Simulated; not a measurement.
Here is a crystal structure:

```yaml
crystal:
  lattice:
    - [3.15800, 0.00000, 0.00000]
    - [-1.57900, 2.73491, 0.00000]
    - [0.00000, 0.00000, 18.49000]
  atoms:
    - { symbol: W, position: [0.00000, 0.00000, 0.00000] }
    - { symbol: S, position: [0.66667, 0.33333, 0.08363] }
    - { symbol: S, position: [0.33333, 0.66667, 0.24767] }
    - { symbol: W, position: [0.66667, 0.33333, 0.33333] }
    - { symbol: S, position: [0.33333, 0.66667, 0.41697] }
    - { symbol: S, position: [0.00000, 0.00000, 0.58100] }
    - { symbol: W, position: [0.33333, 0.66667, 0.66667] }
    - { symbol: S, position: [0.00000, 0.00000, 0.75030] }
    - { symbol: S, position: [0.66667, 0.33333, 0.91433] }
```

Q: What crystal do these data define?

A: The solid is WS$_{2}$. Its lattice is rhombohedral (trigonal R), its space group R3m (No. 160). In the cell are 3 W, 6 S, which makes 3 formula units. Around each W lie six S in a trigonal prismatic arrangement at 2.39 to 2.42 Å. S is surrounded by three W in a trigonal pyramidal arrangement at 2.39 to 2.42 Å. Some metal-metal contacts may not be counted. The contacts within bonding distance build WS2 layers parallel to (001).

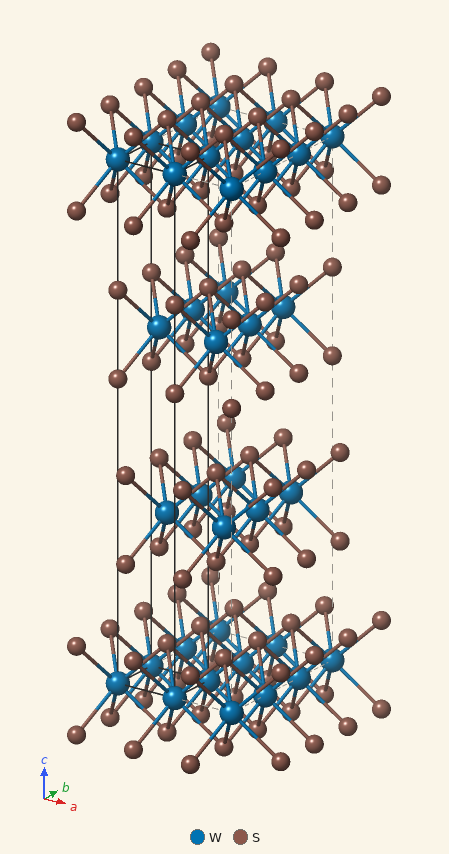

The figure gives a ball-and-stick picture of the atoms, viewed slightly off an axis. 2×3×1 cells are drawn; the solid outline is the conventional unit cell. Some neighbours outside the box are added. Colours: tungsten blue, sulfur brown.

The cell started as a structure as deposited in the Crystallography Open Database. Earlier steps of the study, as a rule a relaxation of our own, may have changed the cell and positions, so they can lie some per cent off the listed ones. An electronic-structure calculation with the program was run on it.

A run of the LDA single point behind this (3 atoms in its input) took 5.6 s (wall time) on one thread of AMD EPYC 7R43 (Zen 3), with a peak memory of 0.38 GiB. The command was `dft run input.yaml --threads 1 --pin off --max-ram 3072MiB --backend cpu --events-out ev --progress --plain --runs-dir out`. The host was shared, and the program was a development build.
